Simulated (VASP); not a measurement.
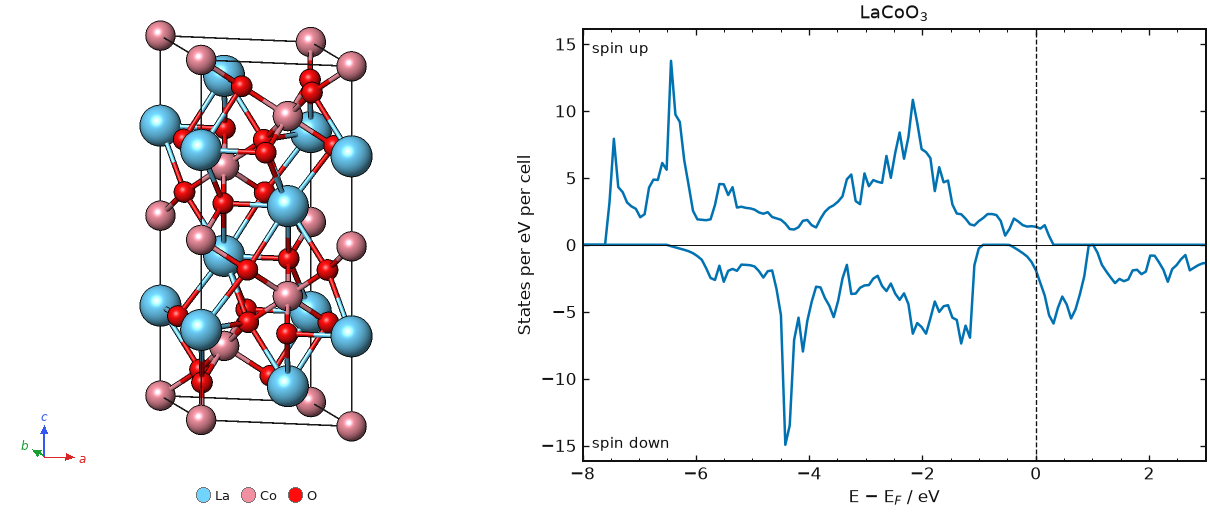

Describe the figure.

Density of states of LaCoO3, space group R-3c, 10 atoms in the primitive cell (a = 5.618 Å, c = 13.174 Å (hexagonal axes)), beside the structure. VASP 6.6.1; PBE, Co d U = 3.3 eV, VASP PAW PBE potentials, release 64 (La, Co, O), collinear spin, ferromagnetic start, no spin-orbit coupling, 6×6×6 k mesh in the self-consistent step, 520 eV cutoff, Gaussian smearing of 0.03 eV. Energies are counted from the Fermi level. Spin-down states are drawn negative.

It is a metal. The density of states is about 3.3 per eV and cell at the Fermi level (mean within 0.1 eV) and changes fast nearby: within 0.3 eV it runs from 2.1 to 5.9 per eV and cell. The two spin channels differ: the cell has a net moment of 7.2 μB, with spin up in the majority.

The density of states was taken on a 9×9×9 mesh with the tetrahedron method. The run ends ferromagnetic, with 7.23 μB a cell. The magnetic state is the one that this start led to; another may lie lower. The cell was derived from a database entry in an earlier step, so it needn't be the measured one.

Run time: the VASP run behind this (10 atoms in its input) took 6.2 min (wall time) on 4 MPI ranks of Intel Xeon 6975P-C (Granite Rapids). Launch command: `mpirun -np 4 vasp_std > vasp.out`. The host was shared with other jobs, which can slow a run.
